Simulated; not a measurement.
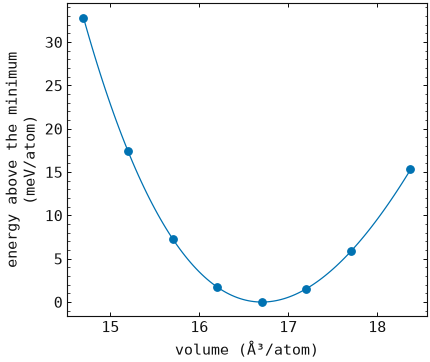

The plot gives the computed energy above the minimum against volume.

How it was computed, with an electronic-structure code: third-order Birch-Murnaghan fit to density functional energies at scaled volumes of the given relaxed cell, shape and atoms relaxed at each volume (as far as symmetry leaves them free); energies count from the fitted minimum; plane waves with PAW datasets, Γ-centred k mesh. Level: r2SCAN, no spin polarisation.

For which of these solids was it computed?
A. CsCdCl₃, Pm-3m (No. 221)
B. InPt₃, Pm-3m (No. 221)
C. NbB₂, P6/mmm (No. 191)
D. LiCl, Fm-3m (No. 225)

Answer. D, LiCl: energy above the minimum from 0.0 meV/atom to 32.8 meV/atom, V0 16.7 Å³/atom, B0 34.8 GPa. The others give: InPt₃, energy above the minimum from 0.0 meV/atom to 208.1 meV/atom, V0 16.17 Å³/atom, B0 218 GPa; NbB₂, energy above the minimum from 0.0 meV/atom to 151.0 meV/atom, V0 9.231 Å³/atom, B0 294 GPa; CsCdCl₃, energy above the minimum from 0.0 meV/atom to 60.0 meV/atom, V0 29.07 Å³/atom, B0 35.6 GPa.

Cost: 32 of the runs behind this (inputs of 2 to 5 atoms) needed 1.6 s to 2 min of wall time each (median 16 s), on 1 to 2 threads of various Arm Neoverse and Intel Xeon processors. The hosts were shared, and the program was a development build.
